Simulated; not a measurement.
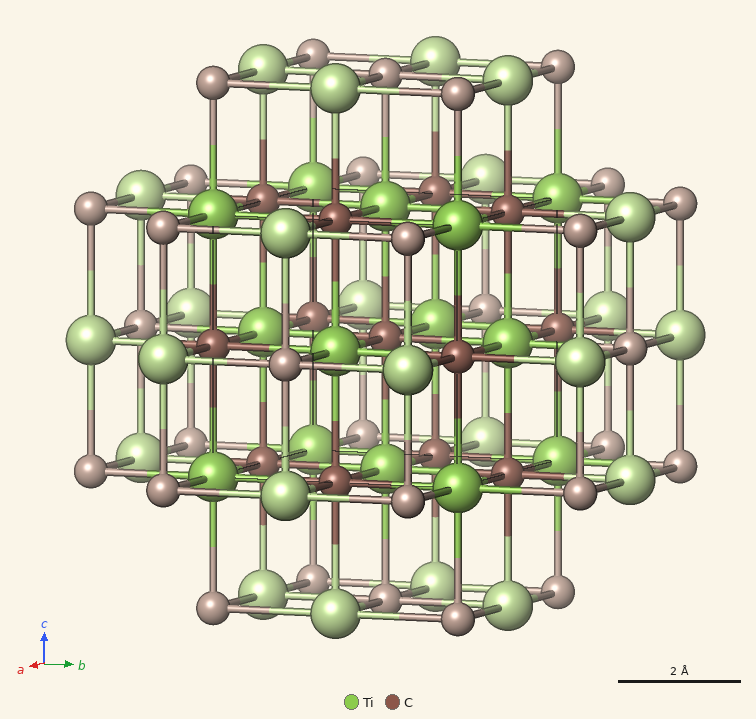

The figure gives a ball-and-stick picture of the atoms, viewed slightly off an axis. One conventional unit cell is framed, with atoms on its boundary repeated. Bonds that leave the box are completed with the atoms at their other ends, in fainter colours.

TiC, rock salt (NaCl type), space group Fm-3m (No. 225), a = 4.333 Å, b = 4.333 Å, c = 4.333 Å, α = 90.00°, β = 90.00°, γ = 90.00°. The model was built from a structure as deposited in the Crystallography Open Database. Earlier steps of the study may have refined or changed the cell and positions. It was run through an electronic-structure code as a DFT input.

This one geometry was computed with an electronic-structure code (DFT, plane waves, PAW) at three levels of theory: r2SCAN, PBE and PBEsol.

**Which level gives the highest pressure at this volume, and what does that say about its equilibrium volume?**

Highest: PBE (0.0 GPa), which points to the largest equilibrium volume. Lowest, with the smallest volume: PBEsol (-7.0 GPa). Levels within 0.5 GPa of each other can't be told apart.

**How does the band gap change with the level of theory?**

All levels give a metal.

**Collect the results in a table.**

| level | cutoff (eV) | k-mesh of the run's cell | gap (eV) | pressure (GPa) |
| --- | --- | --- | --- | --- |
| r2SCAN | 500 | 16×16×16 | metal | -0.9 |
| PBE | 420 | 16×16×16 | metal | 0.0 |
| PBEsol | 420 | 16×16×16 | metal | -7.0 |

Gaps are taken on the k-mesh, the band path or extra points of each run.

Wall time of the runs with 2 atoms in the input: PBEsol single point, 14 s on one thread of Arm Neoverse V2; r2SCAN single point, 20 s on one thread of Arm Neoverse V2; PBE single point, 21 s on one thread of Intel Xeon Platinum 8259CL (Skylake/Cascade Lake). Each time covers all that its run computed. The hosts were shared with other jobs. The program was a development build.
